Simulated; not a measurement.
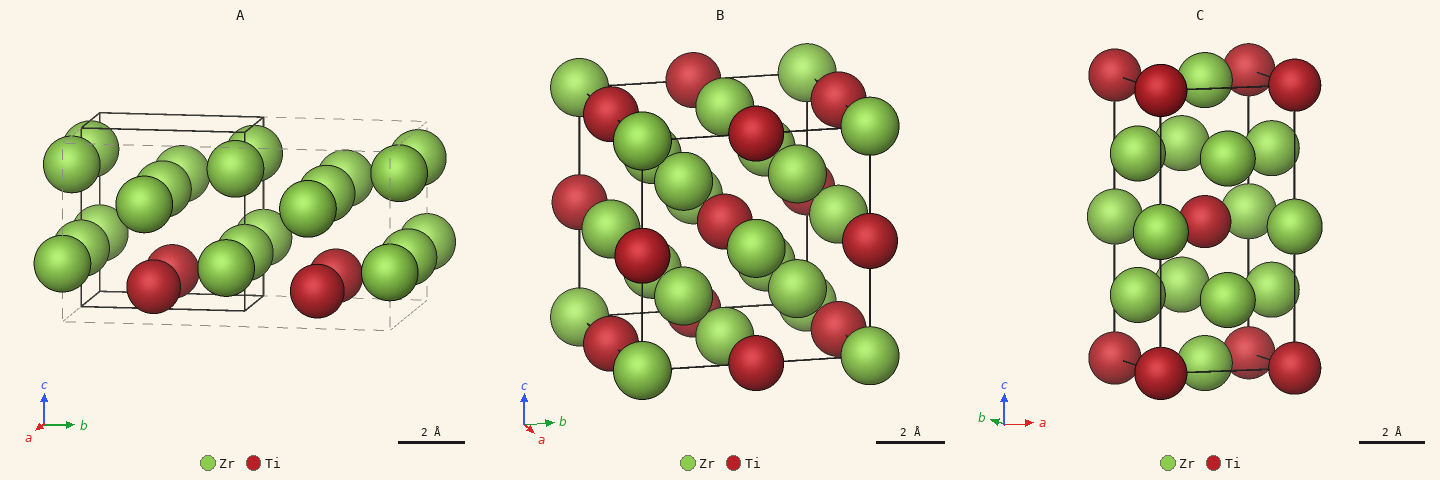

Three structures of Zr3Ti, each relaxed to rest (conventional cells in solid outline, small ones repeated, each panel with its own scale). Method: DFT PBE, scalar-relativistic, plane waves, PAW, without spin polarisation.

> What are the structures shown?

A: 4 atoms a cell on a primitive orthorhombic lattice, Pmm2; B: D0₃ (BiF₃ or Fe₃Al type), Fm-3m; C: 8 atoms a cell on a body-centred tetragonal lattice, I4/mmm.

> Which of these is lowest in energy, and how far above it do the others lie?

A, then C (+27 meV/atom) and B (+77 meV/atom), energies at zero smearing.

> Collect the results in a table.

| panel | structure | E − E(lowest) (meV/atom) | volume (Å³/atom) | gap (eV) |
| --- | --- | --- | --- | --- |
| A | Pmm2 | 0 | 21.9 | metal |
| C | I4/mmm | 27 | 21.7 | metal |
| B | Fm-3m | 77 | 21.5 | metal |

Some of these may be structure types tried for this composition rather than known phases, and the most stable form need not be among them. Gaps are taken on the k-mesh, the band path or extra points of each run.

Cost: 3 timed runs behind this (PBE cell relaxation; inputs of 4 atoms) took 28 s to 3.3 min of wall time each, on one thread of various Arm Neoverse and Intel Xeon processors. The hosts were shared with other jobs. The program was a development build.
